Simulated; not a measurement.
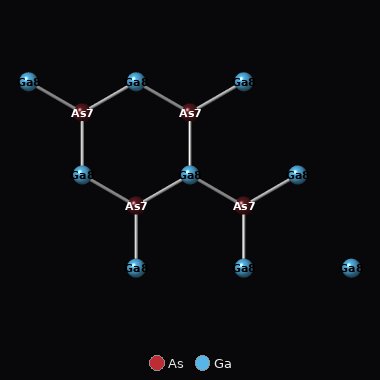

The system is Cu on a GaAs(001) slab cut from the P6_3mc phase, its upper half relaxed before the scan (8 atoms of substrate and one adsorbate in a 1 × 1 cell); the picture shows it without the atoms that are moved over the map. Cu is moved over the surface cell at a fixed height above a rigid substrate; the origin of the map has the adsorbate above Ga8; the height is held at 3.10 Å. Places are given modulo a cell vector. The map is drawn in real space over the plane of the surface. The grid has 6 × 6 points; 10 points were computed and 26 follow by symmetry. Energies: meV, counted from the lowest grid point. With one adsorbate in each 1 × 1 cell, its nearest image is 4.0 Å away, so neighbouring adsorbates interact. At a fixed height the lowest place need not be the adsorption site. Method: DFT PBE+D3(BJ), scalar-relativistic, plane waves, PAW. Settings: cutoff 420 eV, k-mesh 9×9×1, gaussian smearing 0.05 eV, spin-polarised.

Range: position of Cu9 along the first surface vector from 0.000 to 0.833; position of Cu9 along the second surface vector from 0.000 to 0.833.

Q: Predict the map.

A: The lowest grid point is at the top site over a surface Ga atom, (0/6, 0/6) of the cell vectors. It is the only kind of minimum in the scanned range. The highest grid point, a threefold hollow over a second-layer As atom, (2/6, 4/6) of the cell vectors, lies 368 meV above the lowest. On the interpolated surface the easiest way out of the lowest well to its copy in the next cell or period passes a barrier of about 310 meV. At the lowest point the adsorbate has 1 Ga at 3.10 Å as nearest neighbours, at the highest 1 As at 3.86 Å and 3 Ga at 3.87 Å.

```csv
"second ↓, first →",0/6,1/6,2/6,3/6,4/6,5/6
5/6,68,185,317,317,185,68
4/6,222,317,368,317,222,177
3/6,309,317,317,309,301,301
2/6,222,185,222,301,345,301
1/6,68,68,177,301,301,177
0/6,0,68,222,309,222,68
```

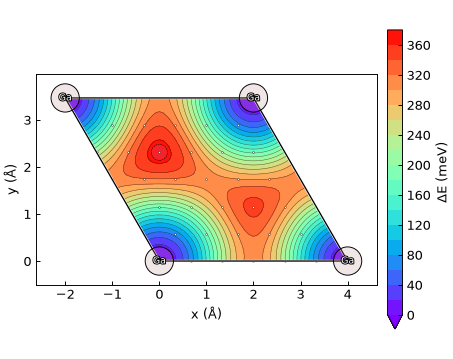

The picture shows filled contours, dots at the grid points, labelled circles for the atoms of the top layer and small ones for the second layer, the outline of one cell of the plane. Between grid points the surface is interpolated.

The whole map (10 points run) took 22 min on 4 threads of Arm Neoverse V1, on a shared host.

PAW datasets: the set soft_1.
